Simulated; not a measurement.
## Band-structure calculation of TeO₂

The run: band-structure calculation of TeO₂ (P4₁2₁2, 12 atoms in the cell). Method and program: DFT, PBE, plane waves, PAW, no spin polarisation.

The structure derives from a Materials Project entry. The geometry comes from this level: r2SCAN (a point of a series of strains). It belongs to a series of runs on one base structure; here: hydrostatic strain +1.0%. Figures and captions count atoms from 1; the log counts them from 0 in places.

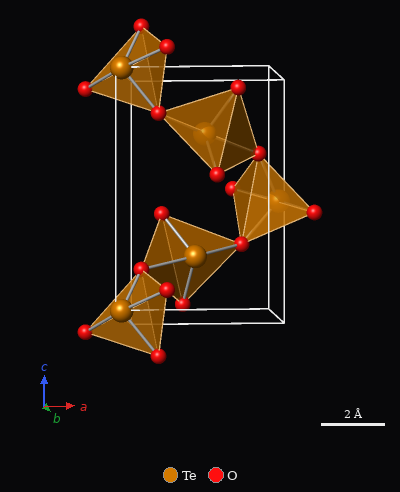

The structure (polyhedral view of the cell of the calculation, seen at an oblique angle; polyhedra are completed across the faces of the cell).

### Input file
```yaml
crystal:
  lattice:
    - [4.8929386214, 0.0, 0.0]
    - [0.0, 4.8929386214, 0.0]
    - [0.0, 0.0, 7.7809777368]
  atoms:
    - { symbol: Te, position: [0.965060426, 0.965060426, 0.5] }
    - { symbol: Te, position: [0.534939574, 0.465060426, 0.75] }
    - { symbol: Te, position: [0.465060426, 0.534939574, 0.25] }
    - { symbol: Te, position: [0.034939574, 0.034939574, 0.0] }
    - { symbol: O, position: [0.7350550832, 0.8597678016, 0.3177915591] }
    - { symbol: O, position: [0.2649449168, 0.1402321984, 0.8177915591] }
    - { symbol: O, position: [0.8597678016, 0.7350550832, 0.6822084409] }
    - { symbol: O, position: [0.3597678016, 0.7649449168, 0.0677915591] }
    - { symbol: O, position: [0.1402321984, 0.2649449168, 0.1822084409] }
    - { symbol: O, position: [0.2350550832, 0.6402321984, 0.4322084409] }
    - { symbol: O, position: [0.7649449168, 0.3597678016, 0.9322084409] }
    - { symbol: O, position: [0.6402321984, 0.2350550832, 0.5677915591] }
kpoints:
  mp_grid: { grid: [6, 6, 4] }
  band_path:
    path:
      - [0.0, 0.0, 0.0]
      - [0.0, 0.5, 0.0]
      - [0.5, 0.5, 0.0]
      - [0.0, 0.0, 0.5]
      - [0.0, 0.5, 0.5]
      - [0.5, 0.5, 0.5]
      - [0.0, 0.328125, 0.0]
      - [0.25, 0.25, 0.0]
    npoints: 1
hamiltonian:
  xc: pbe
scf:
  occupations: { method: fermi_dirac, width: 0.02 }
  n_extra_bands: 7
output:
  forces: true
  stress: true
  eigenvalues: true
  write_density: true
  write_potential: true
  elf: true
  volumetric_format: npy
```

### Output
```
scf.n_extra_bands = 7 over 56 filled bands (N_el = 112.0): the run solves 63 bands
Engine: dft, x86_64-unknown-linux-gnu
Pseudopotentials: kind: paw
Pseudopotential: Te, paw, valence charge 16, recommended cutoff 420 eV (normal), Te.paw
Pseudopotential: O, paw, valence charge 6, recommended cutoff 420 eV (normal), O.paw
Functional definition: PBE
  parameter kappa = 0.804
  parameter beta = 0.06672455060314922
  exchange = pbe_x(kappa = kappa, mu = beta*pi^2/3)
  correlation = pbe_c(beta = beta)
Crystal: 12 atoms, lattice volume = 186.283 Å³
Basis set: ecut = 420 eV, 3655 PW (Γ), exchange–correlation on 72×72×108 points (8 copies of the dense FFT grid, shifted against one another)
Bands: 63, of which v1, the nominal top of the filled ones, is band 56 counted from 1 (55 counted from 0)
Symmetry: 8 space group operations
Space group: P41212 (ITA 92), of the structure as read, at distance tolerance 5.7e-5 Å
k-points: 30 of 144 (time reversal used)
Non-local potential: Te, projectors of the file, l = 0: 2, l = 1: 2, l = 2: 2, l = 3: 2
Non-local potential: O, projectors of the file, l = 0: 2, l = 1: 2, l = 2: 1
PAW form: soft (Blöchl's): semilocal exchange-correlation on the pseudo side does not see the compensation charge
PAW one-centre angular grid: Te, 590 points (default); XC on 64 Gauss nodes
PAW one-centre angular grid: O, 110 points (default); XC on 64 Gauss nodes
Initial density: superposition of atomic densities (neutral atoms: chi_scale 0, normalization atom), corrected by the library's trained network
Initial wavefunctions: pseudopotential atomic-orbital guess
Functional: x = pbe(κ = 0.804, μ = 0.2195149727645171), c = pbe(β = 0.06672455060314922)
SCF iter   1: F=—  HF=-32451.169827 eV  |F-HF|=—  |Δ(HF+E_count)|=         —  Δρ=2.45e-3  dr2=4.27e-3  ethr=1.77e-3  ⟨swp⟩=6.0  Hψ=7681  notcnv=0
preconditioner: auto → Resta (q_TF=auto, 2.506 Å⁻¹)  ε∞=5.0  [insulator: Δε(μ)=3.089 eV  Ē_g=11.556 eV  σ=0.020 eV  W_gap=1.00  n_scr=46 (ndim 8)  ℏωp=23.1 eV  f_vac=0.076  D(μ)=0.00/eV (n_scr^D=0)  ε∞_Penn≈5.0]
SCF iter   2: F=—  HF=-32451.171719 eV  |F-HF|=—  |Δ(HF+E_count)|=   1.89e-3  Δρ=1.23e-3  dr2=1.15e-3  ethr=3.81e-6  ⟨swp⟩=3.0  Hψ=4572  notcnv=0  defer=90
SCF iter   3: F=—  HF=-32451.173620 eV  |F-HF|=—  |Δ(HF+E_count)|=   1.90e-3  Δρ=4.37e-4  dr2=1.97e-4  ethr=1.03e-6  ⟨swp⟩=2.0  Hψ=3360  notcnv=0  defer=90
SCF iter   4: F=—  HF=-32451.174222 eV  |F-HF|=—  |Δ(HF+E_count)|=   6.01e-4  Δρ=1.17e-4  dr2=2.64e-5  ethr=1.76e-7  ⟨swp⟩=2.0  Hψ=2816  notcnv=0  defer=90
SCF iter   5: F=—  HF=-32451.174272 eV  |F-HF|=—  |Δ(HF+E_count)|=   5.06e-5  Δρ=8.40e-5  dr2=1.06e-5  ethr=2.36e-8  ⟨swp⟩=2.0  Hψ=3480  notcnv=0  defer=90
SCF iter   6: F=—  HF=-32451.174275 eV  |F-HF|=—  |Δ(HF+E_count)|=   2.69e-6  Δρ=1.89e-5  dr2=6.72e-7  ethr=9.45e-9  ⟨swp⟩=2.0  Hψ=2691  notcnv=0  defer=90
SCF iter   7: F=-32451.174276 eV  HF=-32451.174276 eV  |F-HF|=1.14e-8  |Δ(HF+E_count)|=   5.31e-7  Δρ=5.28e-6  dr2=4.28e-8  ethr=8.93e-11  ⟨swp⟩=13.6  Hψ=18652  notcnv=0
SCF 1 converged in 7 iterations: F = -32451.174276 eV  dr2 = 4.28e-8
  greatest PAW one-centre occupation: 0.998 electrons in one spin orbital (limit 2), on the Te atom at site 1 (counted from 0), in its partial waves of l = 2
```

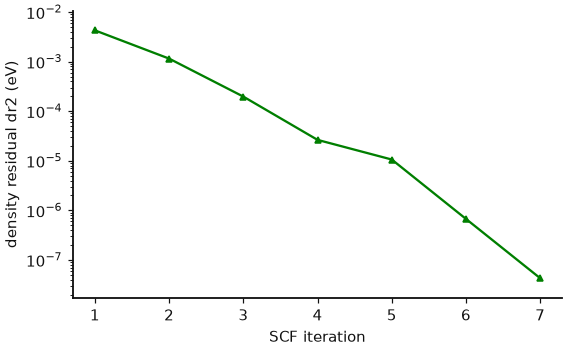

Convergence of the self-consistent field: density residual dr2 against the SCF iteration. The residual falls at every step.

```
NSCF: frozen V_eff on 8 k-points
SCF converged after 7 iterations
Free energy (F): -32451.174276 eV
Harris-Foulkes:  -32451.174276 eV  (|F-HF|=1.14e-8)
Internal energy: -32451.174276 eV  (E = F + TS)
E sigma→0 (E₀):  -32451.174276 eV
Fermi energy:    8.870332 eV
--- Per-component energies (eV) ---
  E_band       = -1169.991815
  E_kinetic    = 2129.241462
  E_local      = -8145.471246  (includes V_loc(G=0)·N_el)
  E_nonlocal   = -856.663400
  E_hartree    = 4339.587022
  E_xc         = -1086.498896
  E_vxc        = -1168.383338  (∫ρ·V_xc dr)
  E_paw        = -19916.357849  (= ΣΔE_a)
  E_vpaw       = -1807.925573  (= ΣTr[D̂ρ^β])
  E_aug_tail   = 0.018612  (compensation charges beyond the density's cutoff)
  E_ewald      = -8915.029981
  E_smearing   = -0.000000  (= −TS)
  E_closure    = 0.000000  (closes the sum)
  Σ components = -32451.174276   (vs F -32451.174276, Δ=0.00e0)
--- Forces (eV/Å), atoms counted from 1 ---
  atom   1  Te     0.46128448     0.46128448    -0.00000000
  atom   2  Te    -0.46128448     0.46128448     0.00000000
  atom   3  Te     0.46128448    -0.46128448    -0.00000000
  atom   4  Te    -0.46128448    -0.46128448     0.00000000
  atom   5  O     -0.15472680     0.03433384    -0.40752590
  atom   6  O      0.15472680    -0.03433384    -0.40752590
  atom   7  O      0.03433384    -0.15472680     0.40752590
  atom   8  O      0.03433384     0.15472680    -0.40752590
  atom   9  O     -0.03433384     0.15472680     0.40752590
  atom  10  O     -0.15472680    -0.03433384     0.40752590
  atom  11  O      0.15472680     0.03433384     0.40752590
  atom  12  O     -0.03433384    -0.15472680    -0.40752590
  max |Σ_I F_I| component: 1.18e-16 eV/Å
--- Stress (GPa, compression-positive) ---
        4.127743      -0.000000      -0.000000
       -0.000000       4.127743       0.000000
       -0.000000       0.000000       4.616895
  P = ⅓ Tr σ = 4.2908 GPa (42.908 kbar)
--- Band table (eV; the first three rows and the last of 30) ---
  k-point 0: bands = ["-30.0943", "-30.0814", "-30.0814", "-30.0738", "-30.0375", "-30.0367", "-30.0358", "-30.0358", "-29.9852", "-29.9850", "-29.9820", "-29.9820", "-29.9369", "-29.9342", "-29.9342", "-29.9321", "-29.8777", "-29.8720", "-29.8720", "-29.8698", "-12.3809", "-11.3868", "-11.3868", "-10.0749", "-9.9683", "-9.9478", "-9.9478", "-9.9407", "-4.4759", "-2.8379", "-2.8379", "0.6910", "0.8458", "1.6294", "2.1724", "2.1724", "2.8790", "3.0302", "3.3162", "3.3162", "4.4154", "4.4154", "4.4225", "4.4854", "4.9959", "5.0247", "5.0247", "5.3711", "5.8672", "6.0268", "6.0584", "6.0584", "6.4733", "6.4733", "6.5450", "7.1544", "10.5431", "11.6513", "11.7021", "11.7021", "12.5444", "12.5444", "13.0534"]
  k-point 1: bands = ["-30.0931", "-30.0857", "-30.0779", "-30.0742", "-30.0373", "-30.0365", "-30.0361", "-30.0358", "-29.9847", "-29.9845", "-29.9825", "-29.9823", "-29.9367", "-29.9352", "-29.9333", "-29.9322", "-29.8771", "-29.8737", "-29.8708", "-29.8699", "-12.3094", "-11.7825", "-10.9635", "-10.2140", "-10.0722", "-10.0193", "-9.8567", "-9.8107", "-4.3890", "-3.5867", "-1.8991", "0.1963", "0.8011", "1.5963", "2.0146", "2.6304", "3.0553", "3.0577", "3.1409", "3.6895", "4.0957", "4.2427", "4.4636", "4.6045", "4.7879", "4.8197", "5.3107", "5.3849", "5.4748", "5.7552", "6.2675", "6.3257", "6.4985", "6.6397", "6.6452", "7.1196", "10.7197", "11.4807", "11.8204", "12.0052", "12.1161", "12.6645", "12.8486"]
  k-point 2: bands = ["-30.0899", "-30.0899", "-30.0755", "-30.0755", "-30.0367", "-30.0367", "-30.0362", "-30.0362", "-29.9836", "-29.9836", "-29.9834", "-29.9834", "-29.9361", "-29.9361", "-29.9327", "-29.9327", "-29.8756", "-29.8756", "-29.8701", "-29.8701", "-12.1025", "-12.1025", "-10.5602", "-10.5602", "-10.0580", "-10.0580", "-9.7906", "-9.7906", "-4.1043", "-4.1043", "-0.8457", "-0.8457", "1.1163", "1.1163", "2.4211", "2.4211", "3.2564", "3.2564", "3.5143", "3.5143", "3.9871", "3.9871", "4.4415", "4.4415", "4.9274", "4.9274", "5.1120", "5.1120", "5.6014", "5.6014", "6.4004", "6.4004", "6.5894", "6.5894", "6.9653", "6.9653", "11.1899", "11.1899", "11.9706", "11.9706", "12.1402", "12.1402", "13.3194"]
  k-point 29: bands = ["-30.0827", "-30.0827", "-30.0827", "-30.0827", "-30.0365", "-30.0365", "-30.0365", "-30.0365", "-29.9835", "-29.9835", "-29.9835", "-29.9835", "-29.9342", "-29.9342", "-29.9342", "-29.9342", "-29.8730", "-29.8730", "-29.8730", "-29.8730", "-11.3491", "-11.3491", "-11.3491", "-11.3491", "-10.0025", "-10.0025", "-10.0025", "-10.0025", "-2.7165", "-2.7165", "-2.7165", "-2.7165", "1.7655", "1.7655", "1.7655", "1.7655", "2.9003", "2.9003", "2.9003", "2.9003", "4.8850", "4.8850", "4.8850", "4.8850", "5.7192", "5.7192", "5.7192", "5.7192", "6.0033", "6.0033", "6.0033", "6.0033", "6.5418", "6.5418", "6.5418", "6.5418", "11.4389", "11.4389", "11.4389", "11.4389", "12.7901", "12.7901", "12.7901"]
```

### File rho_z.tsv
```
# z_ang	rho[e/angstrom^3]
# format = dft-planar-average/11
# lattice	4.892938621	0.000000000	0.000000000
# lattice	0.000000000	4.892938621	0.000000000
# lattice	0.000000000	0.000000000	7.780977737
# sites	12
# site	52	4.721981430	4.721981430	3.890488868
# site	52	2.617426502	2.275512120	5.835733303
# site	52	2.275512120	2.617426502	1.945244434
# site	52	0.170957191	0.170957191	0.000000000
# site	8	3.596579405	4.206791082	2.472729046
# site	8	1.296359216	0.686147540	6.363217915
# site	8	4.206791082	3.596579405	5.308248690
# site	8	1.760321771	3.742828527	0.527484612
# site	8	0.686147540	1.296359216	1.417759822
# site	8	1.150110095	3.132616850	3.363004256
# site	8	3.742828527	1.760321771	7.253493125
# site	8	3.132616850	1.150110095	4.417973481
0.000000	8.260348e-1
0.144092	8.018938e-1
0.288184	7.320121e-1
0.432277	6.318171e-1
0.576369	5.296142e-1
0.720461	4.498106e-1
0.864553	4.026153e-1
1.008645	3.927372e-1
1.152737	4.218505e-1
1.296830	4.859798e-1
1.440922	5.791312e-1
1.585014	6.840743e-1
1.729106	7.721283e-1
1.873198	8.199918e-1
2.017291	8.199918e-1
2.161383	7.721283e-1
2.305475	6.840743e-1
2.449567	5.791312e-1
2.593659	4.859798e-1
2.737751	4.218505e-1
2.881844	3.927372e-1
3.025936	4.026153e-1
3.170028	4.498106e-1
3.314120	5.296142e-1
3.458212	6.318171e-1
3.602305	7.320121e-1
3.746397	8.018938e-1
3.890489	8.260348e-1
4.034581	8.018938e-1
4.178673	7.320121e-1
4.322765	6.318171e-1
4.466858	5.296142e-1
4.610950	4.498106e-1
4.755042	4.026153e-1
4.899134	3.927372e-1
5.043226	4.218505e-1
5.187318	4.859798e-1
5.331411	5.791312e-1
5.475503	6.840743e-1
5.619595	7.721283e-1
5.763687	8.199918e-1
5.907779	8.199918e-1
6.051872	7.721283e-1
6.195964	6.840743e-1
6.340056	5.791312e-1
6.484148	4.859798e-1
6.628240	4.218505e-1
6.772332	3.927372e-1
6.916425	4.026153e-1
7.060517	4.498106e-1
7.204609	5.296142e-1
7.348701	6.318171e-1
7.492793	7.320121e-1
7.636886	8.018938e-1
```

### File v_z.tsv
```
# z_ang	v_es[eV]	v_tot[eV]
# format = dft-planar-average/11
# xc	pbe
# density_cutoff_ev	1680
# datasets	Te=:simpson_from_first_knot:soft	O=:simpson_from_first_knot:soft
# lattice	4.892938621	0.000000000	0.000000000
# lattice	0.000000000	4.892938621	0.000000000
# lattice	0.000000000	0.000000000	7.780977737
# sites	12
# site	52	4.721981430	4.721981430	3.890488868
# site	52	2.617426502	2.275512120	5.835733303
# site	52	2.275512120	2.617426502	1.945244434
# site	52	0.170957191	0.170957191	0.000000000
# site	8	3.596579405	4.206791082	2.472729046
# site	8	1.296359216	0.686147540	6.363217915
# site	8	4.206791082	3.596579405	5.308248690
# site	8	1.760321771	3.742828527	0.527484612
# site	8	0.686147540	1.296359216	1.417759822
# site	8	1.150110095	3.132616850	3.363004256
# site	8	3.742828527	1.760321771	7.253493125
# site	8	3.132616850	1.150110095	4.417973481
0.000000	8.917552e0	-1.253672e0
0.144092	8.571332e0	-1.561853e0
0.288184	7.566179e0	-2.464578e0
0.432277	6.492654e0	-3.378143e0
0.576369	5.922718e0	-3.751858e0
0.720461	5.917208e0	-3.593074e0
0.864553	6.065286e0	-3.373051e0
1.008645	6.086819e0	-3.343197e0
1.152737	6.004756e0	-3.457694e0
1.296830	5.865048e0	-3.718117e0
1.440922	6.130827e0	-3.643075e0
1.585014	6.988512e0	-2.969190e0
1.729106	8.129324e0	-1.959887e0
1.873198	8.833823e0	-1.327553e0
2.017291	8.833823e0	-1.327553e0
2.161383	8.129324e0	-1.959887e0
2.305475	6.988512e0	-2.969190e0
2.449567	6.130827e0	-3.643075e0
2.593659	5.865048e0	-3.718117e0
2.737751	6.004756e0	-3.457694e0
2.881844	6.086819e0	-3.343197e0
3.025936	6.065286e0	-3.373051e0
3.170028	5.917208e0	-3.593074e0
3.314120	5.922718e0	-3.751858e0
3.458212	6.492654e0	-3.378143e0
3.602305	7.566179e0	-2.464578e0
3.746397	8.571332e0	-1.561853e0
3.890489	8.917552e0	-1.253672e0
4.034581	8.571332e0	-1.561853e0
4.178673	7.566179e0	-2.464578e0
4.322765	6.492654e0	-3.378143e0
4.466858	5.922718e0	-3.751858e0
4.610950	5.917208e0	-3.593074e0
4.755042	6.065286e0	-3.373051e0
4.899134	6.086819e0	-3.343197e0
5.043226	6.004756e0	-3.457694e0
5.187318	5.865048e0	-3.718117e0
5.331411	6.130827e0	-3.643075e0
5.475503	6.988512e0	-2.969190e0
5.619595	8.129324e0	-1.959887e0
5.763687	8.833823e0	-1.327553e0
5.907779	8.833823e0	-1.327553e0
6.051872	8.129324e0	-1.959887e0
6.195964	6.988512e0	-2.969190e0
6.340056	6.130827e0	-3.643075e0
6.484148	5.865048e0	-3.718117e0
6.628240	6.004756e0	-3.457694e0
6.772332	6.086819e0	-3.343197e0
6.916425	6.065286e0	-3.373051e0
7.060517	5.917208e0	-3.593074e0
7.204609	5.922718e0	-3.751858e0
7.348701	6.492654e0	-3.378143e0
7.492793	7.566179e0	-2.464578e0
7.636886	8.571332e0	-1.561853e0
```

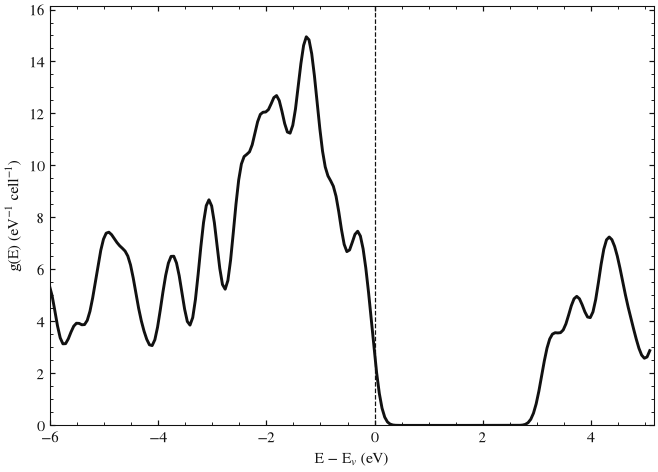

Density of states (the curve is built from the levels of the k mesh with Gaussians 0.3 eV wide, which also blur the band edges), with energies from the valence-band top. There is a gap of 3.09 eV on the k-point mesh. Small ripples come from the finite k-point mesh.

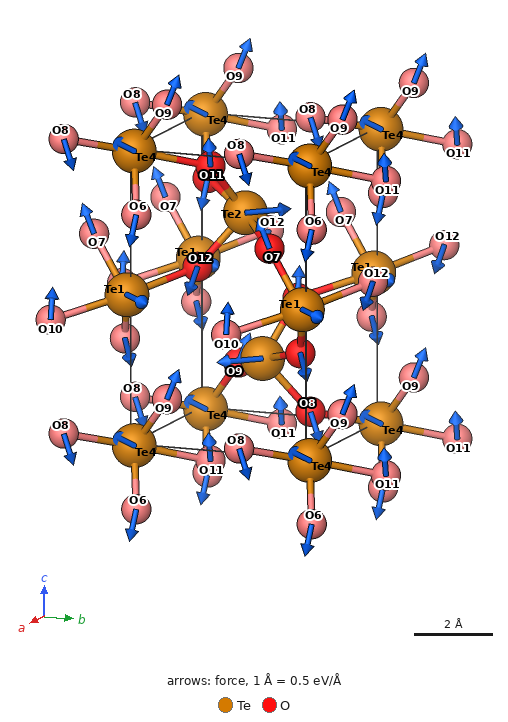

Forces on the atoms as blue arrows (ball-and-stick view of the cell of the calculation, seen slightly off an axis; neighbours outside the cell are drawn fainter; atoms are numbered from 1 in the order of the input). The largest act on all 4 Te atoms (0.65 eV/Å); all 8 O atoms (0.44 eV/Å). The geometry is not a stationary point of this energy.

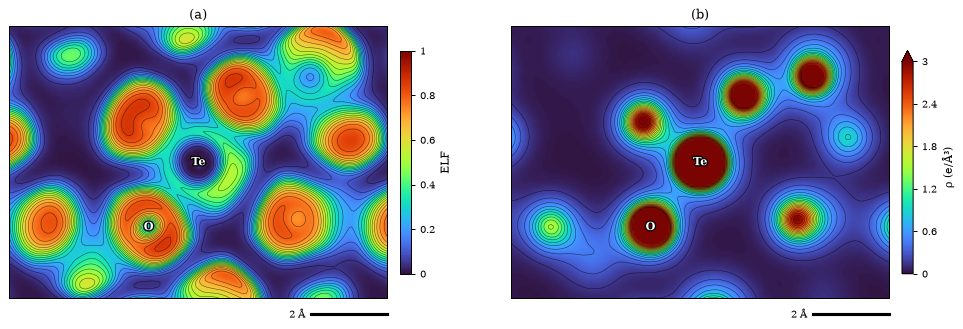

(a) electron localisation function; (b) valence charge density (pseudo) on the (111) plane of the conventional cell. The section cuts through Te and O sites. Te–O (2.13 Å): ρ at the midpoint is about 0.62 e/Å³; the ELF peaks at about 0.80 between the atoms. Away from the nuclei the density in this plane falls to 0.02 e/Å³ at its lowest. The fields are those of the smooth PAW valence density.

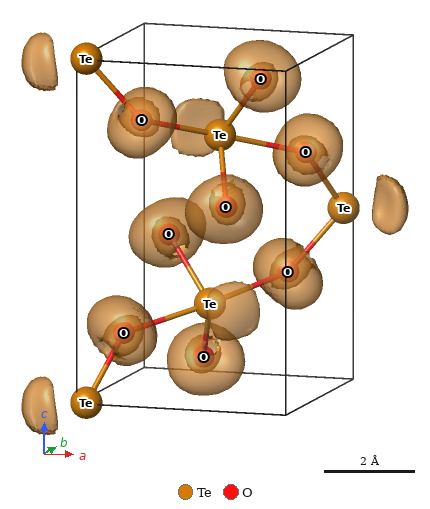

Isosurface of the ELF at 0.75 (orange), seen slightly off an axis. Core shells and regions of very low density are left out. Sticks mark near contacts. The outline is the cell set on symmetry axes. Profiles from the grid: Te–O (1.88 Å): the ELF peaks at about 0.75 between the atoms. Te–O (2.13 Å): the ELF peaks at about 0.80 between the atoms.

### Summary

```csv
quantity,value
outcome,converged
space group (tolerance 0.01 Å),P4₁2₁2 (92)
electrons treated,112
free energy,−32451.1743 eV
Fermi energy,8.870 eV
gap on the k-point mesh,3.09 eV
pressure,4.29 GPa
largest force (length of the vector),0.652 eV/Å
hardware,"1 × NVIDIA H100 80GB HBM3, 2 threads of AMD EPYC (Zen 3), 1656 GiB of memory available, shared host"
wall time,8.1 s (CPU time 7.7 s)
peak memory,1.1 GiB
```

### Notes

Spin-orbit coupling is left out, which matters for Te.
